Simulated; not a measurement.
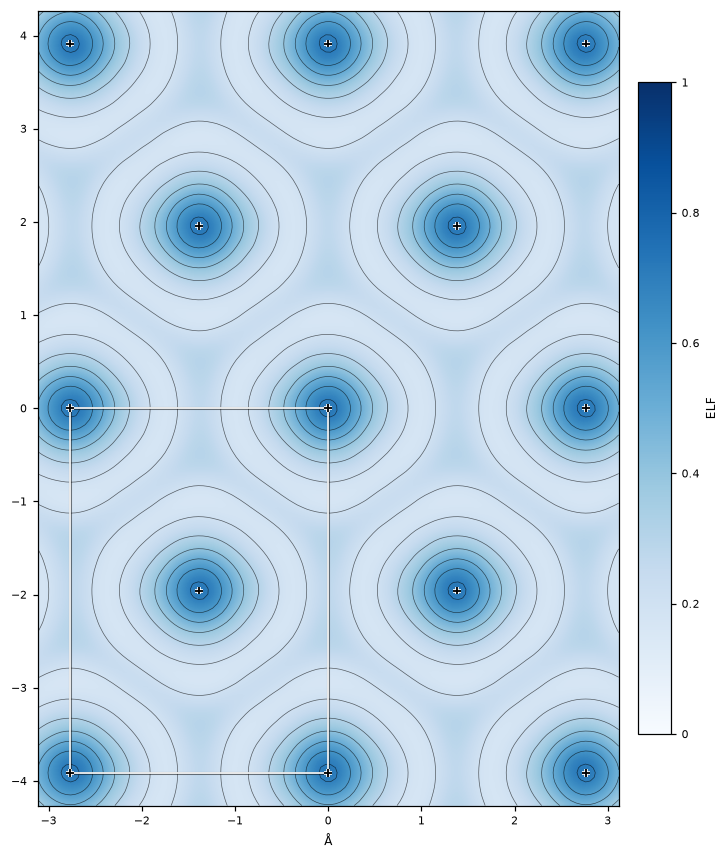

The electron localisation function on a plane through atoms (crosses mark nuclei in the plane).

All numbers below come from DFT r2SCAN, scalar-relativistic, plane waves, PAW.

Candidates:
A. Ir, a = 3.84 Å, b = 3.84 Å, c = 3.84 Å, α = 90.00°, β = 90.00°, γ = 90.00°. Space group Fm-3m; computed without spin polarisation.
B. Ni, a = 2.77 Å, b = 2.77 Å, c = 2.77 Å, α = 90.00°, β = 90.00°, γ = 90.00°. Space group Im-3m; a structure from a database of computed crystals, not necessarily the ambient phase; spin-polarised.
C. InGaAs2, a = 4.23 Å, b = 4.23 Å, c = 5.96 Å, α = 90.00°, β = 90.00°, γ = 90.00°. Space group P-4m2; a structure from a database of computed crystals, not necessarily the ambient phase; computed pressure about −2 GPa in this cell.

**Which system is this?**

Candidate B: Ni on the (11̄0) plane of the conventional cell, which holds Ni. Ni–Ni (2.40 Å): the ELF is about 0.25 at the midpoint; no localised pair shows between them.

Timing: 3 timed runs behind this (r2SCAN single point) took 20 s to 1.9 min of wall time each, on one thread of Intel Xeon Platinum 8375C (Ice Lake) or Intel Xeon at 2.5 GHz (Skylake/Cascade Lake). The hosts were shared with other jobs. The program was a development build.
